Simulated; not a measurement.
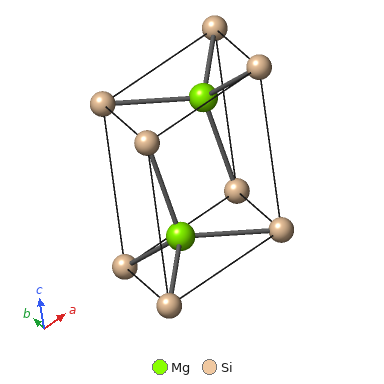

System: Mg₂Si, space group Fm-3m (No. 225). The picture shows the cell.

Input of the run:
```
crystal:
  lattice:
    - [0.0, 3.1689705494, 3.1689705494]
    - [3.1689705494, 0.0, 3.1689705494]
    - [3.1689705494, 3.1689705494, 0.0]
  atoms:
    - { symbol: Mg, position: [0.25, 0.25, 0.25] }
    - { symbol: Mg, position: [0.75, 0.75, 0.75] }
    - { symbol: Si, position: [0.0, 0.0, 0.0] }
kpoints:
  mp_grid: { grid: [6, 6, 6] }
hamiltonian:
  xc: r2scan
scf:
  occupations: { method: fixed }
dielectric: {}
```

Command:
```bash
dft run input.yaml --threads 2 --pin off --max-ram 20275MiB --backend cpu --events-out ev --progress --plain --runs-dir out
```

How it was computed, with an electronic-structure code: Born effective charges by linear response at the zone centre, in units of the proton charge, Cartesian axes of the given cell; DFT, r2SCAN, plane waves, PAW. Level: r2SCAN, no spin polarisation.

periodic directions 3; potentials PAW; wave cutoff 500 eV; k mesh 6×6×6.

What does the calculation give for the mean Born effective charge of each atom? The cases: Mg 1; Mg 2; Si.

The largest in size is that of Si, −3.60 e, and the charges add up to 0.00 e. The charges are isotropic.

```csv
atom,mean Born effective charge (e)
Mg 1,1.798
Mg 2,1.798
Si,-3.596
```

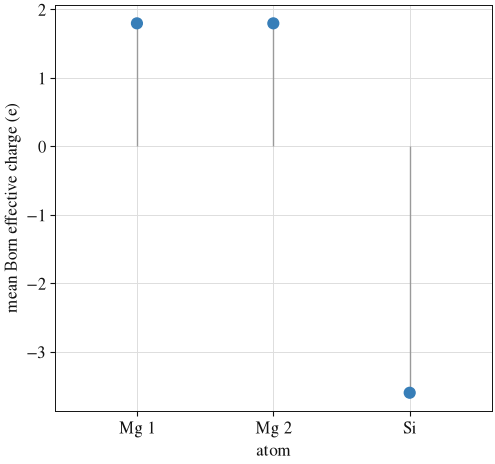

Time and hardware: the run behind this (3 atoms in its input) took 40 s of wall time on 2 threads of AMD EPYC 7R13 (Zen 3), with a peak memory of 1.3 GiB. The host was shared, so the time is rough. The program was a development build.
